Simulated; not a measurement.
Take the following structure.

```yaml
crystal:
  lattice:
    - [3.71000, 0.00000, 0.00000]
    - [-1.85500, 3.21295, 0.00000]
    - [0.00000, 0.00000, 5.69100]
  atoms:
    - { symbol: Mn, position: [0.00000, 0.00000, 0.00000] }
    - { symbol: Mn, position: [0.00000, 0.00000, 0.50000] }
    - { symbol: As, position: [0.33333, 0.66667, 0.25000] }
    - { symbol: As, position: [0.66667, 0.33333, 0.75000] }
```

Summarise the structure in words.

The stoichiometry is MnAs. It takes space group P6_3/mmc (No. 194) on a primitive hexagonal lattice. In terms of structure types, this is nickel arsenide (NiAs) type. It has 4 atoms to the cell (2 Mn, 2 As). Mn is linked to six As in an octahedral arrangement at 2.57 Å. Each As atom has six Mn in a distorted trigonal prismatic arrangement at 2.57 Å around it. Some metal-metal contacts may not be counted. The bonds build a three-dimensional framework.

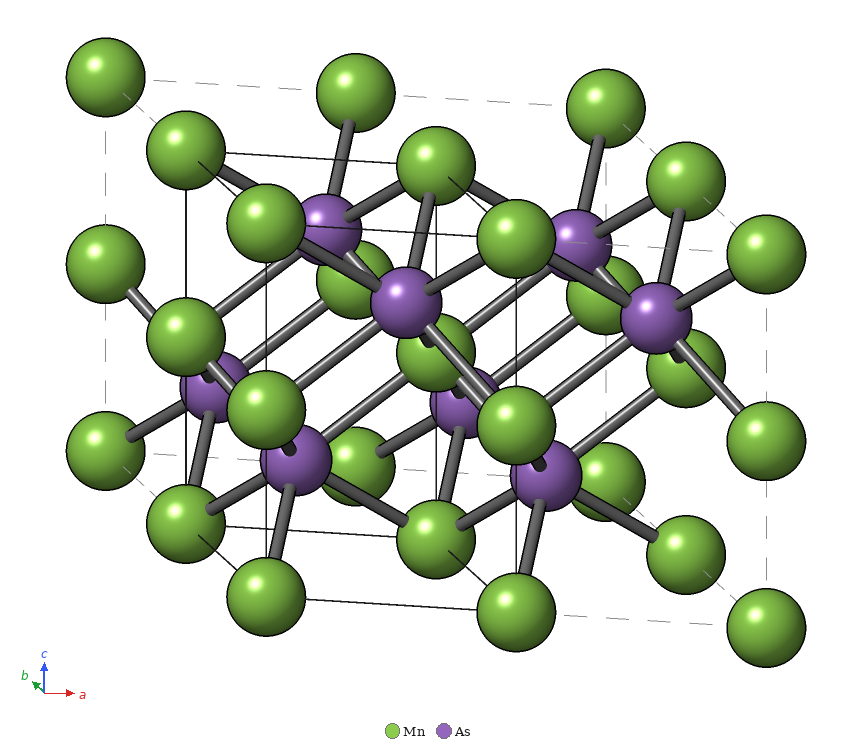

An orthographic ball-and-stick view of the structure, slightly off an axis. The drawing covers 2×2×1 cells, and the solid lines enclose one conventional unit cell.

The structure was taken from a structure as deposited in the Crystallography Open Database. Earlier steps of the study may have refined or changed the cell and positions. It went into a calculation with the program.

Timing: the run behind this (4 atoms in its input) took 57 s of wall time on one thread (processor not recorded). The program was a development build.
